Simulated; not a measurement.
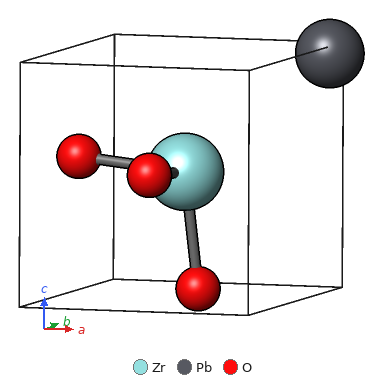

System: ZrPbO₃, space group R3m (No. 160). The picture shows the cell.

The given structure:
```yaml
crystal:
  lattice:
    - [2.96675, 1.71286, 2.46914]
    - [-2.96675, 1.71286, 2.46914]
    - [0.00000, -3.42571, 2.46914]
  atoms:
    - { symbol: Zr, position: [0.51146, 0.51146, 0.51146] }
    - { symbol: Pb, position: [0.95789, 0.95789, 0.95789] }
    - { symbol: O, position: [0.55358, 0.55358, 0.03057] }
    - { symbol: O, position: [0.55358, 0.03057, 0.55358] }
    - { symbol: O, position: [0.03057, 0.55358, 0.55358] }
```

How it was computed, with an electronic-structure code: harmonic phonon frequencies at the irreducible points of a q mesh with atoms at rest in the given cell, q in fractions of the reciprocal cell vectors, no long-range term at q = 0, imaginary frequencies are negative, the first points where there are many; plane waves with PAW datasets. Level: PBE, no spin polarisation.

- wave cutoff: 420 eV
- k mesh: 6×6×6
- occupations: fixed
- pressure: 0 GPa
- phonon method: linear response
- q mesh: 2×2×2

What does the calculation give for the phonon frequencies at several wave vectors (in fractions of the reciprocal vectors of the given cell)?

One mode is imaginary at (−0.5 −0.5 −0.5), the softest at 56.8i cm⁻¹, so the structure is dynamically unstable. The highest mode among the wave vectors computed lies at 761.0 cm⁻¹, at (−0.5 −0.5 −0.5) (at the zone centre itself the field of polar modes is left out).

```json
{"at": "(0 0 0)", "frequency (cm⁻¹)": "0.0"}
{"at": "(0 0 0)", "frequency (cm⁻¹)": "0.0"}
{"at": "(0 0 0)", "frequency (cm⁻¹)": "0.0"}
{"at": "(0 0 0)", "frequency (cm⁻¹)": "82.1"}
{"at": "(0 0 0)", "frequency (cm⁻¹)": "82.1"}
{"at": "(0 0 0)", "frequency (cm⁻¹)": "138.1"}
{"at": "(0 0 0)", "frequency (cm⁻¹)": "167.5"}
{"at": "(0 0 0)", "frequency (cm⁻¹)": "207.2"}
{"at": "(0 0 0)", "frequency (cm⁻¹)": "207.2"}
{"at": "(0 0 0)", "frequency (cm⁻¹)": "253.3"}
{"at": "(0 0 0)", "frequency (cm⁻¹)": "268.8"}
{"at": "(0 0 0)", "frequency (cm⁻¹)": "268.8"}
{"at": "(0 0 0)", "frequency (cm⁻¹)": "472.5"}
{"at": "(0 0 0)", "frequency (cm⁻¹)": "472.5"}
{"at": "(0 0 0)", "frequency (cm⁻¹)": "531.8"}
{"at": "(0 0 -0.5)", "frequency (cm⁻¹)": "32.7"}
{"at": "(0 0 -0.5)", "frequency (cm⁻¹)": "65.6"}
{"at": "(0 0 -0.5)", "frequency (cm⁻¹)": "81.8"}
{"at": "(0 0 -0.5)", "frequency (cm⁻¹)": "117.5"}
{"at": "(0 0 -0.5)", "frequency (cm⁻¹)": "120.8"}
{"at": "(0 0 -0.5)", "frequency (cm⁻¹)": "188.7"}
{"at": "(0 0 -0.5)", "frequency (cm⁻¹)": "203.5"}
{"at": "(0 0 -0.5)", "frequency (cm⁻¹)": "218.9"}
{"at": "(0 0 -0.5)", "frequency (cm⁻¹)": "237.6"}
{"at": "(0 0 -0.5)", "frequency (cm⁻¹)": "286.9"}
{"at": "(0 0 -0.5)", "frequency (cm⁻¹)": "289.2"}
{"at": "(0 0 -0.5)", "frequency (cm⁻¹)": "407.6"}
{"at": "(0 0 -0.5)", "frequency (cm⁻¹)": "461.1"}
{"at": "(0 0 -0.5)", "frequency (cm⁻¹)": "508.1"}
{"at": "(0 0 -0.5)", "frequency (cm⁻¹)": "681.4"}
{"at": "(0 -0.5 -0.5)", "frequency (cm⁻¹)": "17.6"}
{"at": "(0 -0.5 -0.5)", "frequency (cm⁻¹)": "53.6"}
{"at": "(0 -0.5 -0.5)", "frequency (cm⁻¹)": "61.8"}
{"at": "(0 -0.5 -0.5)", "frequency (cm⁻¹)": "78.2"}
{"at": "(0 -0.5 -0.5)", "frequency (cm⁻¹)": "139.6"}
{"at": "(0 -0.5 -0.5)", "frequency (cm⁻¹)": "185.4"}
{"at": "(0 -0.5 -0.5)", "frequency (cm⁻¹)": "233.6"}
{"at": "(0 -0.5 -0.5)", "frequency (cm⁻¹)": "257.1"}
{"at": "(0 -0.5 -0.5)", "frequency (cm⁻¹)": "263.8"}
{"at": "(0 -0.5 -0.5)", "frequency (cm⁻¹)": "293.7"}
{"at": "(0 -0.5 -0.5)", "frequency (cm⁻¹)": "324.8"}
{"at": "(0 -0.5 -0.5)", "frequency (cm⁻¹)": "396.0"}
{"at": "(0 -0.5 -0.5)", "frequency (cm⁻¹)": "471.5"}
{"at": "(0 -0.5 -0.5)", "frequency (cm⁻¹)": "527.9"}
{"at": "(0 -0.5 -0.5)", "frequency (cm⁻¹)": "729.7"}
{"at": "(-0.5 -0.5 -0.5)", "frequency (cm⁻¹)": "-56.8"}
{"at": "(-0.5 -0.5 -0.5)", "frequency (cm⁻¹)": "33.6"}
{"at": "(-0.5 -0.5 -0.5)", "frequency (cm⁻¹)": "33.6"}
{"at": "(-0.5 -0.5 -0.5)", "frequency (cm⁻¹)": "91.9"}
{"at": "(-0.5 -0.5 -0.5)", "frequency (cm⁻¹)": "145.1"}
{"at": "(-0.5 -0.5 -0.5)", "frequency (cm⁻¹)": "145.1"}
{"at": "(-0.5 -0.5 -0.5)", "frequency (cm⁻¹)": "252.6"}
{"at": "(-0.5 -0.5 -0.5)", "frequency (cm⁻¹)": "252.6"}
{"at": "(-0.5 -0.5 -0.5)", "frequency (cm⁻¹)": "274.2"}
{"at": "(-0.5 -0.5 -0.5)", "frequency (cm⁻¹)": "319.9"}
{"at": "(-0.5 -0.5 -0.5)", "frequency (cm⁻¹)": "319.9"}
{"at": "(-0.5 -0.5 -0.5)", "frequency (cm⁻¹)": "371.8"}
{"at": "(-0.5 -0.5 -0.5)", "frequency (cm⁻¹)": "521.1"}
{"at": "(-0.5 -0.5 -0.5)", "frequency (cm⁻¹)": "521.1"}
{"at": "(-0.5 -0.5 -0.5)", "frequency (cm⁻¹)": "761.0"}
```

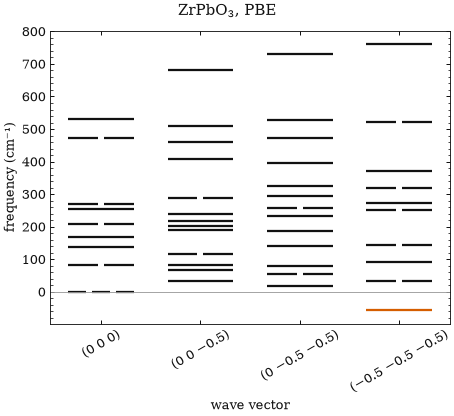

Imaginary frequencies are drawn as negative.

Limits of the calculation: response not fully shown to be converged on the k mesh; vibrations at or below zero.

Run time: the PBE phonon run behind this took 15 min on one thread of Arm Neoverse V2, with a peak memory of 1.3 GiB. Command: `dft run input.yaml --threads 1 --pin off --max-ram 2560MiB --backend cpu --events-out ev --progress --plain --runs-dir out`. The host was shared, and the program was a development build.
